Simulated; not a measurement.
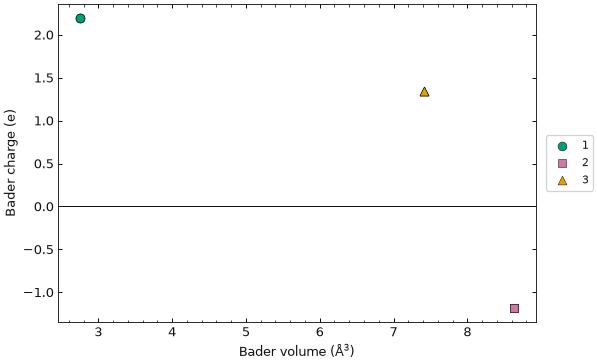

Bader charges of the atoms (positive: electrons lost), against the volumes of their basins.

Structure: FeCO$_{3}$, space group R-3c, 20 atoms in the cell; a = 8.90 Å, b = 4.97 Å, c = 4.42 Å, α = 90.00°, β = 90.00°, γ = 47.53°.

Level of theory: DFT with PBE, PAW plane waves, U = 2.87 eV, J = 0.73 eV on Fe d, spin-polarised, 3×5×4 k mesh, 420 eV cutoff.

> Which number is which element?

1 is C; 2 is O; 3 is Fe. The Bader charges are C +2.20 e, Fe +1.35 e and O −1.18 e.

This magnetic state lies 168 meV an atom above the lowest one found. The atoms aren't at rest in this cell (largest force 0.8 eV/Å), so the relaxed material can differ. The cell is at 54 GPa in this functional.

The run behind this (20 atoms in its input) took 98 s of wall time on 4 threads (processor not recorded). The program was a development build.
